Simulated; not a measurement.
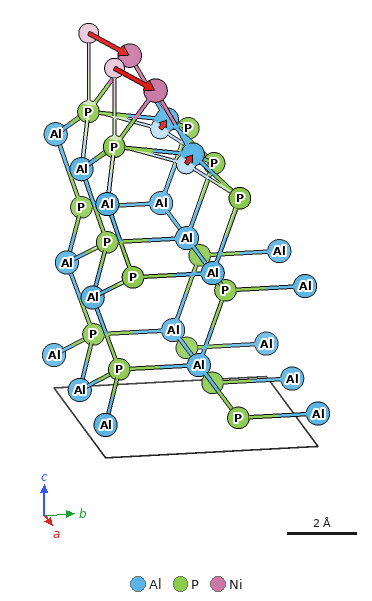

A constrained relaxation of a slab of composition Al$_{6}$NiP$_{6}$ (cut from the P6_3mc phase). The starting structure is drawn faded, the final one solid; red arrows show the displacements, at their true length.

A ball-and-stick model of the 2 × 1 repeat of the cell, outlined in the plane, without the vacuum, seen slightly off an axis.

Case: Ni put at a top P site. The slab is the (1 0 0) face of AlP with Ni on it. 6 atoms are held fixed.

Level of theory: DFT PBEsol, scalar-relativistic, plane waves, PAW.

Input
```yaml
crystal:
  lattice:
    - [3.8616872938, 0.0, 0.0]
    - [0.0, 6.339630319, 0.0]
    - [0.0, 0.0, 26.8034116952]
  atoms:
    - { symbol: Al, position: [0.0, 0.9999131194, 0.3171238086] }
    - { symbol: P, position: [0.0, 0.6250868806, 0.3171238086] }
    - { symbol: Al, position: [0.5, 0.4999131194, 0.3587145252] }
    - { symbol: P, position: [0.5, 0.1250868806, 0.3587145252] }
    - { symbol: Al, position: [0.5, 0.9999131194, 0.4418959584] }
    - { symbol: P, position: [0.5, 0.6250868806, 0.4418959584] }
    - { symbol: Al, position: [0.0, 0.5027237986, 0.4827964727] }
    - { symbol: P, position: [0.0, 0.1263549414, 0.4828197643] }
    - { symbol: Al, position: [0.0, 1.0112482882, 0.5684360891] }
    - { symbol: P, position: [0.0, 0.6284097778, 0.5673531669] }
    - { symbol: Al, position: [0.5, 0.4399136487, 0.5876040124] }
    - { symbol: P, position: [0.5, 0.1025592474, 0.6140770946] }
    - { symbol: Ni, position: [0.5, 0.1025592474, 0.70063324], spin: 2.0 }
basis:
  ecutwfc: 420
kpoints:
  mp_grid: { grid: [7, 4, 1] }
hamiltonian:
  xc: pbesol
scf:
  occupations: { method: gaussian, width: 0.05 }
output:
  forces: true
  eigenvalues: true
  populations: true
  write_density: true
  write_potential: true
  elf: true
  volumetric_format: npy
magnetization:
  spin_polarized: true
relax:
  adjacent_minimum: "off"
  f_tol: 0.03
  max_steps: 70
  constraints: [{ sites: [0, 1, 2, 3, 4, 5] }]
efield:
  axis: 3
  dipole_correction: true
  ramp_width: 0.04
```

Run as
```bash
dft run input.yaml --threads 2 --pin off --max-ram 5120MiB --backend cpu --events-out ev --progress --plain --runs-dir out
```

Atoms of which element are displaced furthest, and by how much?

Nickel: up to 1.44 Å, against 0.34 Å for aluminium.

What did the optimiser do to the structure, and how much energy did it gain?

After 10 geometry steps the energy has fallen by 1.298 eV per cell of the calculation. Largest force component left free by the constraints: 2.1 eV/Å at the start, 0.013 eV/Å at the end. The largest move is that of Ni13, 1.44 Å at 59° to the normal (−c side). By element the largest moves are Ni 1.44 Å, Al 0.34 Å, P 0.07 Å. The cell stays as it was. Among the contacts that change: Al11–Ni13 3.708 → 2.289 Å, P12–Ni13 2.320 → 2.053 Å, Al11–P12 2.253 → 2.372 Å, Al9–P10 2.427 → 2.383 Å. New near contacts form, among them: Al11–Ni13 (3.71 → 2.29 Å). Bond angles that change, for instance: Al11–P12–Ni13 108.4° → 61.8°, Al7–P10–Al11 92.8° → 101.2°, Al9–P12–Al11 94.0° → 99.9°. The program noted that the starting moments weren't kept. The run may lie on a higher electronic state than the lowest, so the end point isn't shown to be the ground-state structure.

Limits of the set-up: the periodic images lie only 3.9 Å apart, so the values are limited by the cell's size.

Cost: the PBEsol relaxation behind this (13 atoms in its input) took 19 min (wall time) on 2 threads of Intel Xeon at 2.7 GHz, with a peak memory of 1.2 GiB. The host was shared, and the program was a development build.
